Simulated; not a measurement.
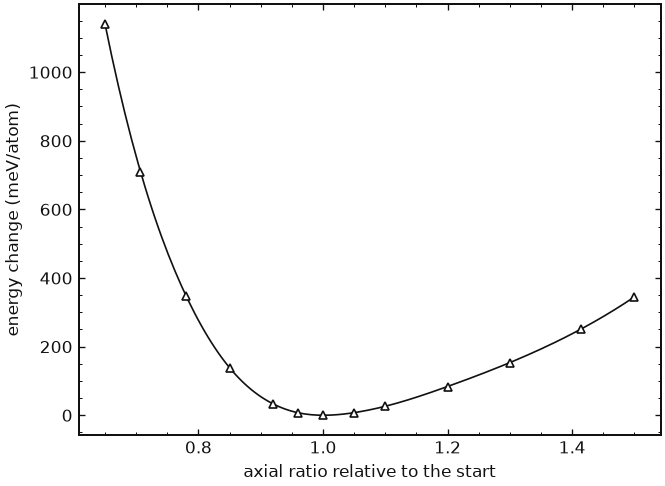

Plotted: energy change against relative axial ratio for AlCo, space group Pm-3m (No. 221).

The given structure:
```
CELL_PARAMETERS angstrom
2.85190 0.00000 0.00000
0.00000 2.85190 0.00000
0.00000 0.00000 2.85190
ATOMIC_POSITIONS crystal
Al 0.00000 0.00000 0.00000
Co 0.50000 0.50000 0.50000
```

Method: deformation of a crystal at fixed volume, lengths along the axis scaled against those across it, fractional coordinates fixed, by plane-wave density functional theory with PAW datasets, free energies less that of the undisturbed cell; scalar-relativistic. Level: PBE, no spin polarisation.

```json
{"setting": "wave cutoff", "value": "420 eV"}
{"setting": "k mesh", "value": "24×24×24"}
{"setting": "occupations", "value": "Gaussian"}
{"setting": "smearing width", "value": "0.15 eV"}
{"setting": "k shift", "value": "(0, 0, 0) (mesh steps)"}
{"setting": "start", "value": "relaxed"}
{"setting": "path", "value": "tetragonal"}
{"setting": "axis direction", "value": "(0, 0, 1) (Cartesian unit vector)"}
```

Question: At which relative axial ratio is the energy change least?

Answer: The lowest computed point is at relative axial ratio 1.000 (0 meV/atom), in a single well.

Limits of the calculation: no spin polarisation, a magnetic state may lie lower.

The computed values:

| axial ratio relative to the start | energy change (meV/atom) |
| --- | --- |
| 0.650 | 1141 |
| 0.707 | 710 |
| 0.780 | 349 |
| 0.850 | 139 |
| 0.920 | 33 |
| 0.960 | 7 |
| 1.000 | 0 |
| 1.050 | 8 |
| 1.100 | 26 |
| 1.200 | 84 |
| 1.300 | 154 |
| 1.414 | 251 |
| 1.500 | 345 |

Run times: 13 of the runs behind this (PBE single point; inputs of 2 atoms) took 7.5 to 30 s of wall time each (median 21 s), on one thread of Arm Neoverse V1. Launch command: `dft run input.yaml --threads 1 --pin off --max-ram 2560MiB --backend cpu --events-out ev --progress --plain --runs-dir out`. The hosts were shared with other jobs. The program was a development build.
